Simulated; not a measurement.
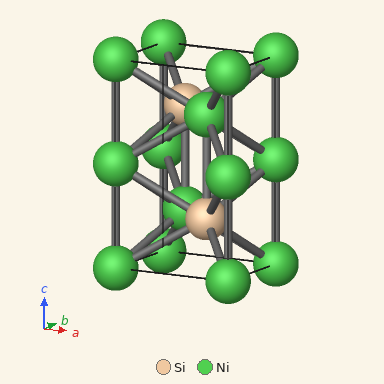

This ball-and-stick model is shown slightly off an axis. The lines enclose the simulation cell; boundary atoms appear with their images.

```xyz
6
Lattice="3.9119 0.0000 0.0000 -1.9560 3.3878 0.0000 0.0000 0.0000 4.9915" Properties=species:S:1:pos:R:3 pbc="T T T"
Si    0.0000    2.2586    3.7436
Si    1.9560    1.1293    1.2479
Ni    3.9119    0.0000    0.0000
Ni    3.9119    0.0000    2.4957
Ni    0.0000    2.2586    1.2479
Ni    1.9560    1.1293    3.7436
```

Run with DFT PBE, scalar-relativistic, plane waves, PAW and these settings: a 420 eV plane-wave basis, a 12×12×8 mesh of k-points, Gaussian smearing of 0.1 eV, no spin polarisation (a spin-restricted run, not always the ground state).

Q: How are the electrons shared out in a Bader analysis?

A: Si +0.50 e; Ni -0.48 to -0.02 e.

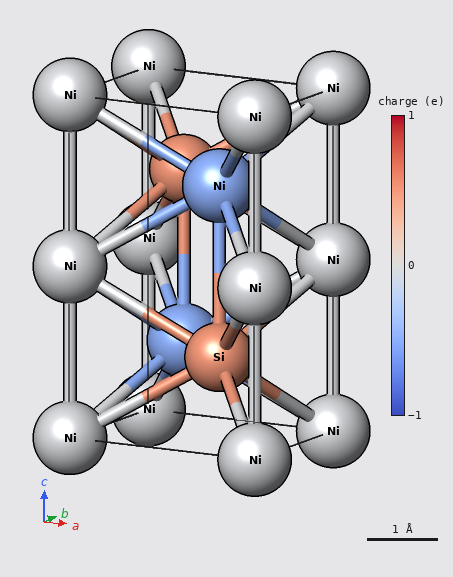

The atoms coloured by those charges.

The structure was taken from a structure as deposited in the Crystallography Open Database. Earlier steps of the study may have refined or changed the cell and positions. It went into a calculation with the program.

Timing: a run of the PBE single point behind this (6 atoms in its input) needed 1.8 min (wall time) on one thread of Arm Neoverse V2. Launch command: `dft run input.yaml --threads 1 --pin off --max-ram 2560MiB --backend cpu --events-out ev --progress --plain --runs-dir out`. The host was shared, and the program was a development build.
